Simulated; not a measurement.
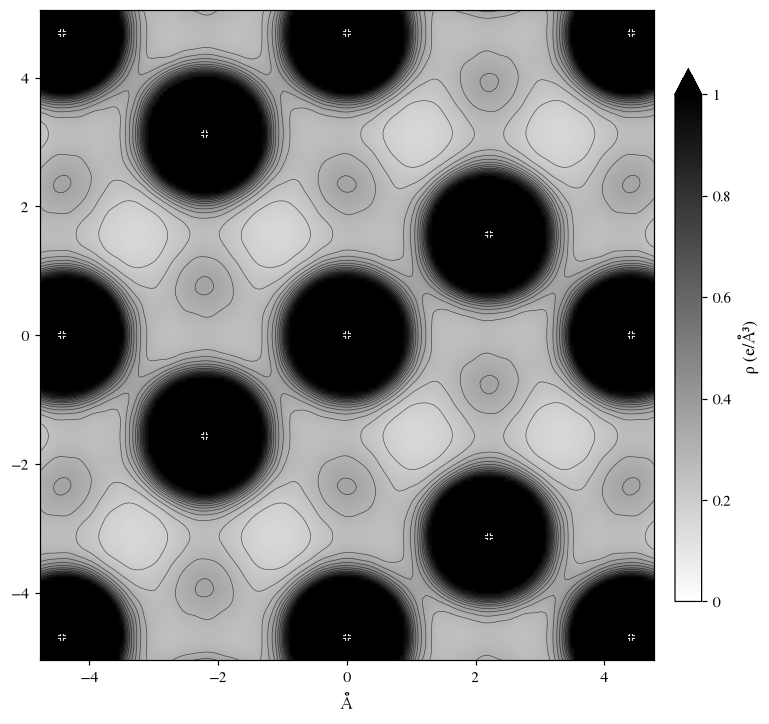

The valence charge density (pseudo) on a plane through atoms (crosses mark nuclei in the plane).

The calculation used an electronic-structure code, DFT PBE, scalar-relativistic, plane waves, PAW.

Candidates:
A. Rh, a = 2.71 Å, b = 2.71 Å, c = 8.84 Å, α = 90.00°, β = 90.00°, γ = 120.00°. Space group P6₃/mmc; a cell that goes back to a database of computed crystals (as listed there, or changed since), not necessarily the ambient phase; computed without spin polarisation.
B. Pd, a = 2.78 Å, b = 2.78 Å, c = 9.18 Å, α = 90.00°, β = 90.00°, γ = 120.00°. Space group P6₃/mmc; a cell that goes back to a database of computed crystals (as listed there, or changed since), not necessarily the ambient phase.
C. AlNi$_{3}$, a = 3.57 Å, b = 3.57 Å, c = 3.57 Å, α = 90.00°, β = 90.00°, γ = 90.00°. Space group Pm-3m; a cell that goes back to a database of computed crystals (as listed there, or changed since), not necessarily the ambient phase; spin-polarised.

Which candidate gave the map?

Answer. Candidate A: Rh on the (110) plane of the conventional cell, which holds Rh. Rh–Rh (2.71 Å): the density is about 0.36 e/Å³ at the midpoint.

Cost: 3 timed runs behind this (PBE cell relaxation; inputs of 4 atoms) took 46 s to 1.7 min of wall time each, on one thread of various Arm Neoverse and Intel Xeon processors. Launch command: `dft run input.yaml --threads 1 --pin off --max-ram 2560MiB --backend cpu --events-out ev --progress --plain --runs-dir out`. The hosts were shared, and the program was a development build.
